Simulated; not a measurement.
Al$_{2}$Ru: single-point calculation (part 1 of 2)

- system: Al$_{2}$Ru (slab, 24 atoms in the cell)
- method: DFT PBE, scalar-relativistic, plane waves, PAW, no spin polarisation

The structure derives from a Materials Project entry. It belongs to a series of runs on one base structure; here: (1 0 0) slab cut from the bulk. Figures and captions count atoms from 1; the log counts them from 0 in places.

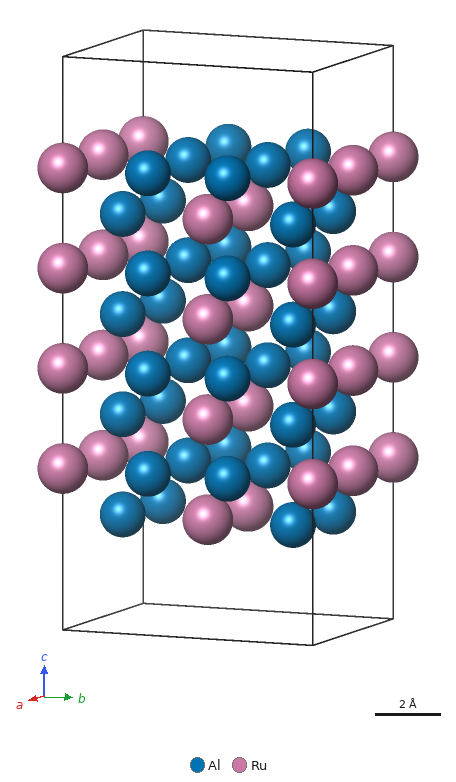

The input geometry (spheres-only view of the 2 × 1 repeat of the cell, with the vacuum cut short, seen slightly off an axis).

Key numbers:

- outcome: converged
- electrons treated: 176
- free energy: −55636.5394 eV
- work function, top face: 4.38 eV
- work function, bottom face: 4.38 eV
- Fermi energy: 4.416 eV
- gap on the k-point mesh: none (metallic)
- work function (upper face): 4.38 eV
- largest force (length of the vector): 1.524 eV/Å
- hardware: 2 threads of Intel Xeon @ 2.70GHz, 189 GiB of memory available, shared host
- wall time: 2.8 min (CPU time 5.5 min)
- peak memory: 1.8 GiB

The program warns: the exchange-correlation potential is rough where the density is thin.

Input:
```yaml
crystal:
  lattice:
    - [3.1497134196, 0.0, 0.0]
    - [0.0, 8.4744729757, 0.0]
    - [0.0, 0.0, 26.0239969687]
  atoms:
    - { symbol: Al, position: [0.5, 0.8406423933, 0.2881955454] }
    - { symbol: Al, position: [0.5, 0.1593576067, 0.2881955454] }
    - { symbol: Ru, position: [0.5, 0.5, 0.2881955454] }
    - { symbol: Al, position: [0.0, 0.3406423933, 0.3487111039] }
    - { symbol: Al, position: [0.0, 0.6593576067, 0.3487111039] }
    - { symbol: Ru, position: [0.0, 0.0, 0.3487111039] }
    - { symbol: Al, position: [0.5, 0.8406423933, 0.4092266623] }
    - { symbol: Al, position: [0.5, 0.1593576067, 0.4092266623] }
    - { symbol: Ru, position: [0.5, 0.5, 0.4092266623] }
    - { symbol: Al, position: [0.0, 0.3406423933, 0.4697422208] }
    - { symbol: Al, position: [0.0, 0.6593576067, 0.4697422208] }
    - { symbol: Ru, position: [0.0, 0.0, 0.4697422208] }
    - { symbol: Al, position: [0.5, 0.8406423933, 0.5302577792] }
    - { symbol: Al, position: [0.5, 0.1593576067, 0.5302577792] }
    - { symbol: Ru, position: [0.5, 0.5, 0.5302577792] }
    - { symbol: Al, position: [0.0, 0.3406423933, 0.5907733377] }
    - { symbol: Al, position: [0.0, 0.6593576067, 0.5907733377] }
    - { symbol: Ru, position: [0.0, 0.0, 0.5907733377] }
    - { symbol: Al, position: [0.5, 0.8406423933, 0.6512888961] }
    - { symbol: Al, position: [0.5, 0.1593576067, 0.6512888961] }
    - { symbol: Ru, position: [0.5, 0.5, 0.6512888961] }
    - { symbol: Al, position: [0.0, 0.3406423933, 0.7118044546] }
    - { symbol: Al, position: [0.0, 0.6593576067, 0.7118044546] }
    - { symbol: Ru, position: [0.0, 0.0, 0.7118044546] }
basis:
  ecutwfc: 420
kpoints:
  mp_grid: { grid: [11, 4, 1] }
hamiltonian:
  xc: pbe
scf:
  occupations: { method: gaussian, width: 0.1 }
output:
  forces: true
  stress: true
  eigenvalues: true
  write_density: true
  write_potential: true
  elf: true
  volumetric_format: npy
efield:
  axis: 3
  dipole_correction: true
  ramp_width: 0.04
```

Launch command:
```bash
dft run input.yaml --threads 2 --pin off --max-ram 5120MiB --backend cpu --events-out ev --progress --plain --runs-dir out
```

The program's output:
```
Engine: dft, x86_64-unknown-linux-gnu
Pseudopotentials: kind: paw
Pseudopotential: Al, paw, valence charge 3, recommended cutoff 420 eV (normal), Al.paw
Pseudopotential: Ru, paw, valence charge 16, recommended cutoff 420 eV (normal), Ru.paw
Functional definition: PBE
  parameter kappa = 0.804
  parameter beta = 0.06672455060314922
  exchange = pbe_x(kappa = kappa, mu = beta*pi^2/3)
  correlation = pbe_c(beta = beta)
Crystal: 24 atoms, lattice volume = 694.637 Å³
Basis set: ecut = 420 eV, 13581 PW (Γ), exchange–correlation on 48×120×360 points (8 copies of the dense FFT grid, shifted against one another)
Bands: 112, of which v1, the nominal top of the filled ones, is band 88 counted from 1 (87 counted from 0)
Symmetry: 4 space group operations
k-points: 18 of 44
Non-local potential: Al, projectors of the file, l = 0: 2, l = 1: 2, l = 2: 1
Non-local potential: Ru, projectors of the file, l = 0: 3, l = 1: 2, l = 2: 2, l = 3: 1
PAW form: soft (Blöchl's): semilocal exchange-correlation on the pseudo side does not see the compensation charge
PAW one-centre angular grid: Al, 110 points (default); XC on 64 Gauss nodes
PAW one-centre angular grid: Ru, 590 points (default); XC on 64 Gauss nodes
Initial density: superposition of atomic densities (neutral atoms: chi_scale 0, normalization atom), corrected by the library's trained network
Initial wavefunctions: pseudopotential atomic-orbital guess
Functional: x = pbe(κ = 0.804, μ = 0.2195149727645171), c = pbe(β = 0.06672455060314922)
SCF iter   1: F=—  HF=-55636.589190 eV  |F-HF|=—  |Δ(HF+E_count)|=         —  Δρ=5.66e-3  dr2=6.15e-1  ethr=1.77e-3  p=0.000 e·Å  D=7.55e-14 V/Å  ΔV_dip=-0.00 eV  dr2_dipole=1.62e-8  V_vac-E_F(+/−)=4.33/4.33 eV  ⟨swp⟩=8.8  Hψ=9963  notcnv=0  defer=24
efield: sawtooth ramp at fractional position 0.9800 (placed from the atoms, in the widest stretch of the axis that holds none; the zero of the levels goes with the place), width 0.0400; the density the first Hamiltonian is built on has a dipole p = 0.000 e·Å; the dipole correction subtracts the counter field D = 7.55e-14 V/Å, which shifts the + side's vacuum level by -0.00 eV against the − side's; the planar-averaged density in the ramp window peaks in size at 5.8e-5 e/Å³
preconditioner: auto → LDOS  [metal: Δε(μ)=0.017 eV  Ē_g=5.680 eV  σ=0.100 eV  W_gap=0.10  n_scr=102 (ndim 8)  ℏωp=14.9 eV  f_vac=0.431  D(μ)=9.58/eV (n_scr^D=44)  β→1.0]
SCF iter   2: F=—  HF=-55636.564498 eV  |F-HF|=—  |Δ(HF+E_count)|=   2.47e-2  Δρ=4.21e-3  dr2=3.06e-1  ethr=3.50e-4  p=0.000 e·Å  D=3.04e-6 V/Å  ΔV_dip=-0.00 eV  dr2_dipole=9.59e-7  V_vac-E_F(+/−)=4.30/4.30 eV  ⟨swp⟩=2.8  Hψ=3429  notcnv=0  defer=236
SCF iter   3: F=—  HF=-55636.543362 eV  |F-HF|=—  |Δ(HF+E_count)|=   2.11e-2  Δρ=1.59e-3  dr2=4.30e-2  ethr=1.74e-4  p=0.000 e·Å  D=1.94e-6 V/Å  ΔV_dip=-0.00 eV  dr2_dipole=4.36e-8  V_vac-E_F(+/−)=4.33/4.34 eV  ⟨swp⟩=2.0  Hψ=2544  notcnv=0  defer=236
SCF iter   4: F=—  HF=-55636.540843 eV  |F-HF|=—  |Δ(HF+E_count)|=   2.52e-3  Δρ=6.57e-4  dr2=8.05e-3  ethr=2.44e-5  p=0.000 e·Å  D=1.48e-6 V/Å  ΔV_dip=-0.00 eV  dr2_dipole=1.39e-10  V_vac-E_F(+/−)=4.35/4.35 eV  ⟨swp⟩=2.7  Hψ=2604  notcnv=0  defer=236
SCF iter   5: F=—  HF=-55636.540089 eV  |F-HF|=—  |Δ(HF+E_count)|=   7.54e-4  Δρ=2.54e-4  dr2=1.13e-3  ethr=4.57e-6  p=0.000 e·Å  D=1.48e-6 V/Å  ΔV_dip=-0.00 eV  dr2_dipole=2.03e-9  V_vac-E_F(+/−)=4.36/4.36 eV  ⟨swp⟩=2.2  Hψ=2686  notcnv=0  defer=236
SCF iter   6: F=—  HF=-55636.540042 eV  |F-HF|=—  |Δ(HF+E_count)|=   4.68e-5  Δρ=1.43e-4  dr2=2.52e-4  ethr=6.43e-7  p=0.000 e·Å  D=1.06e-6 V/Å  ΔV_dip=-0.00 eV  dr2_dipole=3.51e-10  V_vac-E_F(+/−)=4.37/4.37 eV  ⟨swp⟩=2.2  Hψ=2658  notcnv=0  defer=236
SCF iter   7: F=—  HF=-55636.540042 eV  |F-HF|=—  |Δ(HF+E_count)|=   1.54e-8  Δρ=5.41e-5  dr2=3.87e-5  ethr=1.43e-7  p=0.000 e·Å  D=6.58e-7 V/Å  ΔV_dip=-0.00 eV  dr2_dipole=2.51e-11  V_vac-E_F(+/−)=4.37/4.37 eV  ⟨swp⟩=2.1  Hψ=2614  notcnv=0  defer=236
SCF iter   8: F=—  HF=-55636.539389 eV  |F-HF|=—  |Δ(HF+E_count)|=   6.53e-4  Δρ=1.65e-5  dr2=2.93e-6  ethr=2.20e-8  p=0.000 e·Å  D=3.63e-7 V/Å  ΔV_dip=-0.00 eV  dr2_dipole=7.79e-13  V_vac-E_F(+/−)=4.38/4.38 eV  ⟨swp⟩=2.5  Hψ=2939  notcnv=0  defer=111
SCF iter   9: F=—  HF=-55636.539391 eV  |F-HF|=—  |Δ(HF+E_count)|=   2.34e-6  Δρ=6.98e-6  dr2=6.49e-7  ethr=1.67e-9  p=0.000 e·Å  D=1.84e-7 V/Å  ΔV_dip=-0.00 eV  dr2_dipole=3.01e-14  V_vac-E_F(+/−)=4.38/4.38 eV  ⟨swp⟩=2.0  Hψ=2718  notcnv=0  defer=111
SCF iter  10: F=—  HF=-55636.539392 eV  |F-HF|=—  |Δ(HF+E_count)|=   5.60e-7  Δρ=4.17e-6  dr2=2.20e-7  ethr=3.69e-10  p=0.000 e·Å  D=7.44e-8 V/Å  ΔV_dip=-0.00 eV  dr2_dipole=1.53e-15  V_vac-E_F(+/−)=4.38/4.38 eV  ⟨swp⟩=2.5  Hψ=2970  notcnv=0  defer=111
SCF iter  11: F=-55636.539392 eV  HF=-55636.539392 eV  |F-HF|=4.20e-8  |Δ(HF+E_count)|=   6.30e-8  Δρ=1.48e-6  dr2=2.64e-8  ethr=5.68e-11  p=0.000 e·Å  D=2.83e-8 V/Å  ΔV_dip=-0.00 eV  dr2_dipole=1.06e-13  V_vac-E_F(+/−)=4.38/4.38 eV  ⟨swp⟩=25.1  Hψ=18870  notcnv=0
SCF 1 converged in 11 iterations: F = -55636.539392 eV  dr2 = 2.64e-8
  greatest PAW one-centre occupation: 0.999 electrons in one spin orbital (limit 2), on the Ru atom at site 23 (counted from 0), in its partial waves of l = 0
```

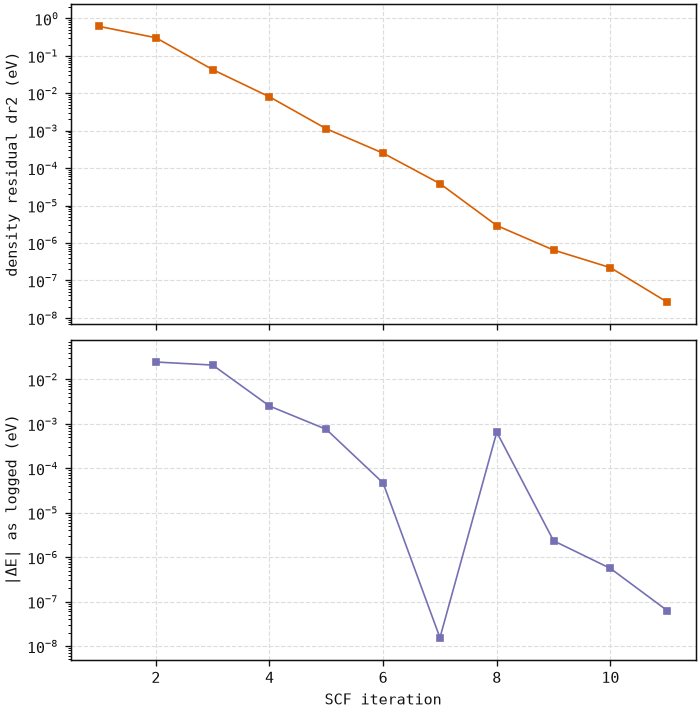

Convergence of the self-consistent field: density residual dr2 and size of the energy change against the SCF iteration. The residual falls at every step.

```
WARN: The output density's exchange-correlation potential varies sharply where the density is thin. Do not read a vacuum level from v_tot or v_xc, or from such a field of the output density. On a cell that repeats whose density bears no net charge and no dipole along the vacuum's axis use v_es (v_loc + v_h of the components); under efield.dipole_correction with no amplitude use v_es + v_field, which holds any external_charges[].barrier, or the levels of the report's work_function block, which leave it out; under a non-zero efield.amplitude the vacuum is tilted and has no level; on a cell that repeats and bears such a dipole with no correction it is tilted too, and efield.dipole_correction with no amplitude gives each side of its ramp a level where efield: is served; in a cell that repeats whose density bears a net charge (total_charge, or a fill off its count) it is curved and has none; of a slab under crystal.periodic whose density bears no net charge use v_es, which has a level on each side, short of where the two are joined; of another it falls or rises all the way out and has none; of a slab beside external_charges read slab_vacuum_level instead, which it has where they leave it neutral. The grid or the basis barely resolves most such structure, and the values can differ between equally converged runs; as a rule a tighter scf.convergence.dr2_threshold does not remove it. Where the density itself ripples (under the LDA too) a higher basis.ecutwfc lessens it. The files hold the spikes' plane waves up to the density's cutoff. Files: v_tot_of_output_density and the like, and their columns of v_z.tsv (output.write_potential); v_xc_of_output_density and the like, and their columns of v_comp_z.tsv (output.write_potential_components). Measured: with its Gaussian average of σ = 0.25 Å subtracted twice, the exchange-correlation potential is over 0.1 eV at 418 of the grid points where the equally averaged density (valence and model cores) is under 1e-3 e/Å³, and 0.274 eV at the most among them, at an averaged density of 8.2e-8 e/Å³. The input density's (outcome.potential() and, of a run that writes arrays, v_tot and v_xc) is over 0.1 eV, so measured, at 70 points of its own thin density, 0.144 eV at the most. See output.write_potential in the manual, Limitations
SCF converged after 11 iterations
Free energy (F): -55636.539392 eV
Harris-Foulkes:  -55636.539392 eV  (|F-HF|=4.20e-8)
Internal energy: -55636.481251 eV  (E = F + TS)
E sigma→0 (E₀):  -55636.510321 eV
Entropy (-TS):   -0.058141 eV (-2.423 meV/atom)
Fermi energy:    4.415890 eV
Dipole field:    D = 0.000000 V/Å  (p = 0.000001 e·Å, saw-weighted, corrected)
Work function:   Φ+ = 4.3774 eV   Φ− = 4.3774 eV
Levels:          The Fermi level and band energies are counted from a zero that moves with the ramp; work functions are not
--- Per-component energies (eV) ---
  E_band       = -2782.691345
  E_kinetic    = 4502.909952
  E_local      = -139129.861116  (includes V_loc(G=0)·N_el)
  E_nonlocal   = 2918.338014
  E_hartree    = 66574.688869
  E_xc         = -2163.957472
  E_vxc        = -2381.359741  (∫ρ·V_xc dr)
  E_paw        = -35171.124013  (= ΣΔE_a)
  E_vpaw       = -1842.127238  (= ΣTr[D̂ρ^β])
  E_aug_tail   = -0.001424  (compensation charges beyond the density's cutoff)
  E_efield     = 0.000000  (sawtooth field / dipole correction)
  E_vefield    = 0.000000  (∫n·V_field dr)
  E_ewald      = 46832.525938
  E_smearing   = -0.058141  (= −TS)
  E_closure    = -0.000000  (closes the sum)
  Σ components = -55636.539392   (vs F -55636.539392, Δ=0.00e0)
```
